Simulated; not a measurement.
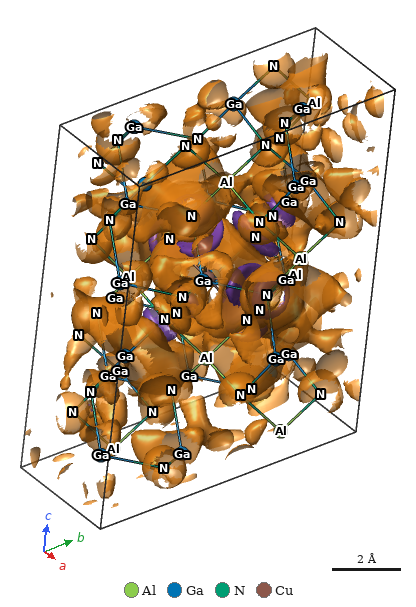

Figure 1: Interstitial Cu in AlGa3N4 (64-site supercell, charge +1 at the neutral defect's positions). Change of density from the neutral defect, for each electron removed, positive where density is lost: orange surfaces at +0.002 and purple ones at −0.002 1/Å³, in the supercell (defect at the centre) seen slightly off an axis (the regions close to the nuclei are left out). Cores are masked to 0.8 Å (Al), 0.8 Å (Ga), 0.6 Å (N) and 0.9 Å (Cu).

Host space group Pm; k mesh 2×2×1, Gaussian smearing of 0.05 eV; spin-polarised; the charge is compensated by a uniform background, with no correction for the cell's size. The Cu atom has relaxed 0.4 Å away from where it was put; distances are from its end position. The host cell comes from a database of computed structures, not from a measurement. Periodic copies of the defect are only 8.2 Å apart, so its states may overlap. The defect started at one place with small seeded moments; other sites and spin states weren't tried.

Level of theory: DFT PBE, scalar-relativistic, plane waves, PAW.

Core electrons are frozen (PAW), so the fields are smoothed inside the atomic spheres.

Question: Where does the charge come from or go?

Answer: The map is the change of the whole density, so it holds the host's screening as well as the carrier: about 15 % of it stands above the even share that like atoms far from the site hold, and about 15 % lies on the four atoms within 2.1 Å of the site, out of 65.
Shares are sums over atomic cells sized by the Bader volumes.
The moment goes from 0.4 to 0.0 μB; a value that isn't whole means levels partly filled under the smearing.
The neutral cell has no gap at its Fermi level: its highest electrons sit in a partly filled band, so moments needn't be whole; PBE's narrow gaps, its spreading of carriers and the small cell can add to this.

Run times: 4.2 min (charged defect), 22 s (perfect supercell) and 4.6 min (neutral defect), on 8 threads of Arm Neoverse N1, on a shared host.
